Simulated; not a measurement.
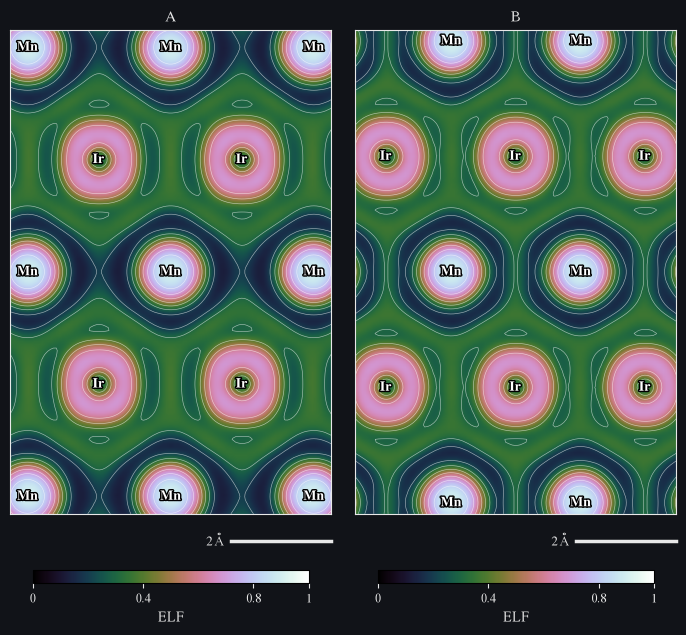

MnIr. The ELF of two cells that differ in size and shape, on the (011) plane of each (indices in the axes of the calculation cell), at one length scale and on one colour scale; one has 12.8 and the other 14.2 Å³ an atom.

The calculation used DFT PBEsol, scalar-relativistic, plane waves, PAW.

Core electrons are frozen (PAW), and the valence fields are smoothed inside the atomic spheres.

The larger cell:

```
Mn Ir
1.0
     2.86219    0.00000    0.00000
     0.00000    2.86219    0.00000
     0.00000    0.00000    3.46085
Mn Ir
1 1
Direct
  0.50000 0.50000 0.50000
  0.00000 0.00000 0.00000
```

The smaller cell: a = 2.590 Å, b = 2.590 Å, c = 3.825 Å, α = 90.00°, β = 90.00°, γ = 90.00°.

> Which is the denser cell? Describe the effect of the change.

Panel B is the smaller cell, by 10 % in volume. From the larger cell to the smaller, the shortest Mn–Ir contact goes from 2.66 to 2.65 Å, and the density at its midpoint from 0.38 to 0.4 e/Å³; Ir–Ir goes from 2.86 to 2.59 Å, and the density at its midpoint from 0.36 to 0.56 e/Å³; Mn–Mn goes from 2.86 to 2.59 Å, and the density at its midpoint from 0.2 to 0.31 e/Å³, the ELF there from 0.20 to 0.30; the pressure goes from −15 to −8 GPa; the largest moment (Mn) goes from 3.1 to 1.3 μB.

Of two timed runs behind this (PBEsol single point; inputs of 2 atoms), the shorter took 25 s of wall time and the longer 26 s, on one thread of Intel Xeon 6975P-C (Granite Rapids). Launch command: `dft run input.yaml --threads 1 --pin off --max-ram 2560MiB --backend cpu --events-out ev --progress --plain --runs-dir out`. The hosts were shared, so the times are rough. The program was a development build.
